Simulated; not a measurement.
Input

```
crystal:
  lattice:
    - [4.348053, 0.0, 0.0]
    - [0.0, 4.348053, 0.0]
    - [0.0, 0.0, 2.76746]
  atoms:
    - { symbol: Mo, position: [0.0, 0.0, 0.0] }
    - { symbol: Mo, position: [0.5, 0.5, 0.0] }
    - { symbol: "N", position: [0.611647, 0.888353, 0.5] }
    - { symbol: "N", position: [0.388353, 0.111647, 0.5] }
    - { symbol: "N", position: [0.111647, 0.611647, 0.5] }
    - { symbol: "N", position: [0.888353, 0.388353, 0.5] }
hamiltonian:
  xc: lda
  pseudopotentials: { kind: paw }
kpoints:
  mp_grid: { grid: [6, 6, 10] }
  band_path:
    path:
      - [[0.0, 0.0, 0.0], [0.0, 0.5, 0.0], [0.5, 0.5, 0.0], [0.0, 0.0, 0.0], [0.0, 0.0, 0.5], [0.0, 0.5, 0.5], [0.5, 0.5, 0.5], [0.0, 0.0, 0.5]]
      - [[0.0, 0.5, 0.0], [0.0, 0.5, 0.5]]
      - [[0.5, 0.5, 0.0], [0.5, 0.5, 0.5]]
    npoints: 14
scf:
  occupations: { method: fermi_dirac, width: 0.05 }
  n_extra_bands: 15
output:
  forces: true
  stress: true
  eigenvalues: true
  fatbands: true
  write_density: true
  write_potential: true
  elf: true
  volumetric_format: npy
```

Run with:

```sh
dft run input.yaml --threads 2 --pin off --max-ram 5632MiB --backend cpu --events-out ev --progress --plain --runs-dir out
```

Below, planes, directions and counts refer to the conventional cell (a = 4.35 Å, b = 4.35 Å, c = 2.77 Å, α = 90.00°, β = 90.00°, γ = 90.00°).

Space group P4/mbm; a structure from a database of computed crystals, not necessarily the ambient phase; computed pressure about −21 GPa in this cell.

Theory: Kohn-Sham DFT of a periodic cell, LDA, built-in PAW.

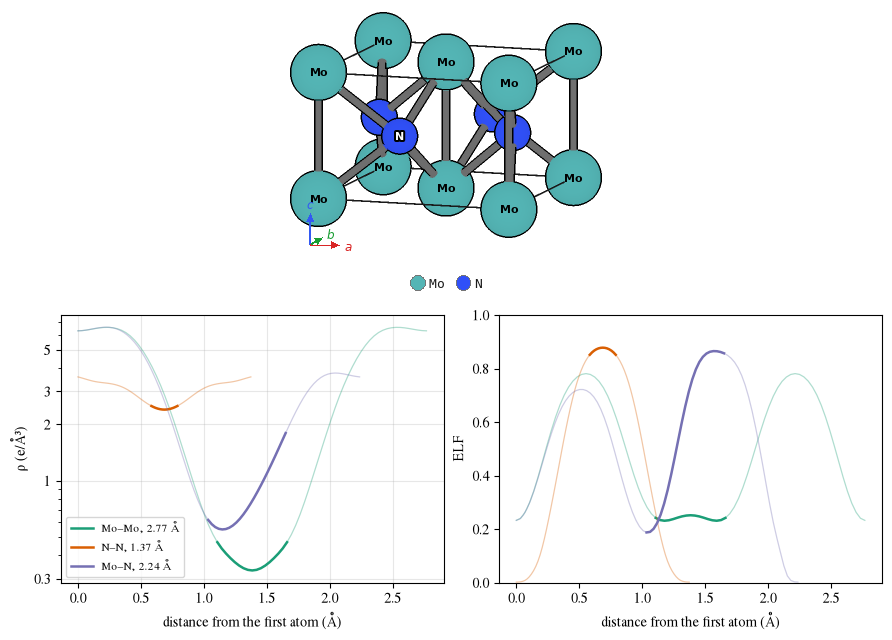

MoN₂. Valence pseudo-density and electron localisation function along straight lines between neighbouring atoms. Thin, pale parts lie inside the atomic spheres. The structure is drawn too.

In a PAW calculation such maps are meaningful between the atoms, not at the nuclei.

What can be read from the curves?

Answer. Mo–Mo (2.77 Å): ρ is about 0.33 e/Å³ halfway; the ELF is about 0.25 at the midpoint (no localised pair shows between them).
N–N (1.37 Å): ρ at the midpoint is about 2.4 e/Å³; the ELF peaks at about 0.90 between the atoms.
Mo–N (2.24 Å): ρ at the midpoint is about 0.55 e/Å³; the ELF peaks at about 0.85 in the valence shell of N, 0.7 Å from its nucleus, and is about 0.20 at the midpoint.

Cost: a run of the LDA band structure behind this (6 atoms in its input) took 15 s of wall time on 2 threads of Arm Neoverse N1, with a peak memory of 0.41 GiB. The host was shared, and the program was a development build.
